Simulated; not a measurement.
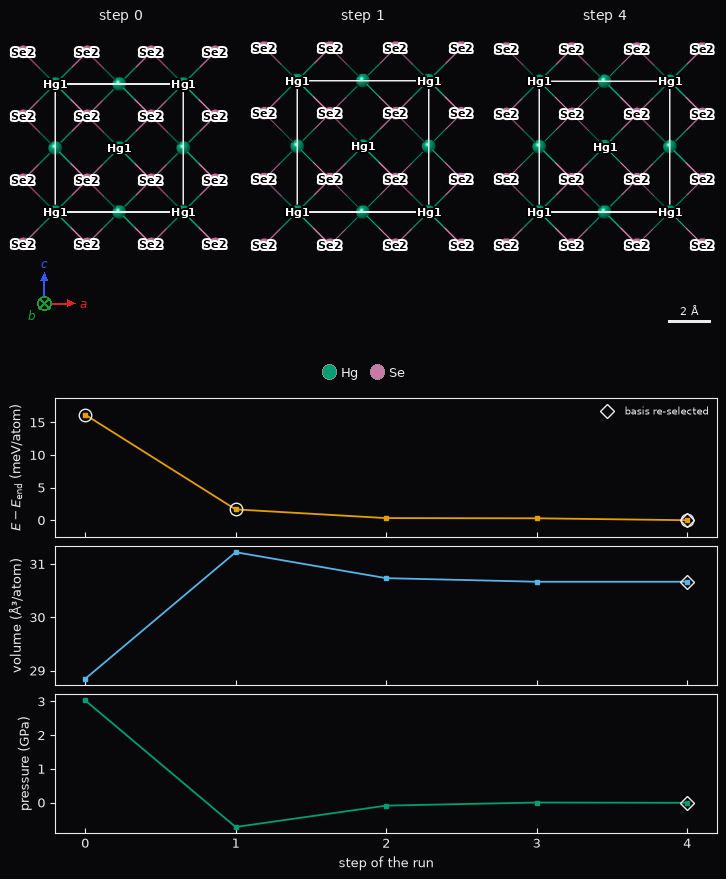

Frames of a relaxation of a crystal of HgSe (set up in F-43m), marked on the history of the run. The picture is a ball-and-stick view of the conventional cell (4 times the calculation's cell), seen along the b axis. Lengths and directions refer to the drawn axes.

Case: the second end member.

These are results of DFT PBE, scalar-relativistic, plane waves, PAW, not measurements. Set-up: plane-wave cutoff 420 eV; k-point mesh 12 × 12 × 12; occupations gaussian; smearing width 0.1 eV; no spin polarisation; cell and atoms relaxed; force threshold 0.005 eV/Å; at most 80 steps.

### What happens along the run?

After 3 accepted moves (4 points after the start) the energy has fallen by 16.2 meV per atom. All forces vanish by symmetry, so only the cell relaxes. Pressure: 3.03 GPa at the start and −0.01 GPa at the end. At 1 point the geometry stayed and the basis and grid were re-selected for the new cell (energy shift of 0.3 meV per atom at most each time). No atom moves by more than 0.005 Å relative to the cell. The drawn cell changes as follows: a = b = c 6.134 → 6.260 Å (+2.1 %); the volume changes by +6.3 %. Among the contacts that change: Hg1–Se2 2.656 → 2.711 Å. The space group stays F-43m (No. 216). Cost: 22 s on 2 threads of Arm Neoverse V1, with other jobs on the host, peak memory 0.42 GiB. Energy changes below include the shifts from bases selected anew. From step 0 to 1: volume +8.2 %, energy −14.5 meV per atom. From step 1 to 4: volume −1.8 %, energy −1.7 meV per atom.

| step | E − E(0), meV/atom | pressure, GPa | volume, Å³/atom | note |
| --- | --- | --- | --- | --- |
| 0 | 0.00 | 3.03 | 28.846 |  |
| 1 | -14.54 | -0.72 | 31.223 |  |
| 2 | -15.88 | -0.09 | 30.736 |  |
| 3 | -15.91 | 0.00 | 30.668 |  |
| 4 | -16.20 | -0.01 | 30.668 | same geometry, new basis |
